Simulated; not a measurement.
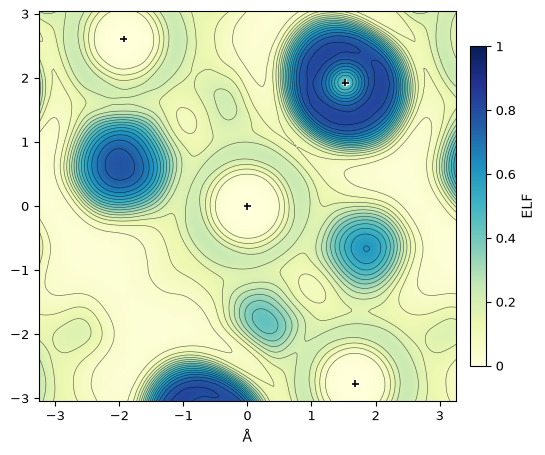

The electron localisation function on a plane through atoms (crosses mark nuclei in the plane).

Theory: DFT PBE, scalar-relativistic, plane waves, PAW.

Candidates:
A. BN, a = 2.51 Å, b = 2.51 Å, c = 8.34 Å, α = 90.00°, β = 90.00°, γ = 120.00°. Space group P6₃/mmc; a structure from a database of computed crystals, not necessarily the ambient phase.
B. Sn4O8F (cell charge −1, with a compensating background) (cell with a defect), a = 5.81 Å, b = 5.81 Å, c = 5.81 Å, α = 108.08°, β = 108.08°, γ = 112.29°. 
C. Al4Ga4HN8 (cell charge +1, with a compensating background) (cell with a defect), a = 6.32 Å, b = 6.32 Å, c = 6.32 Å, α = 90.22°, β = 119.87°, γ = 119.87°. 

### Which system is this?

Candidate B: Sn4O8F on the (11̄0) plane of the calculation cell, which holds Sn and F. Sn–F (2.46 Å): the ELF is about 0.10 at the midpoint (no localised pair shows between them).

Timing: 3 timed runs behind this (inputs of 4 to 17 atoms) needed 1.4 to 60 s of wall time each, on 4 threads of Arm Neoverse V1 or Intel Xeon Platinum 8488C (Sapphire Rapids). The hosts were shared, so the times are rough. The program was a development build.
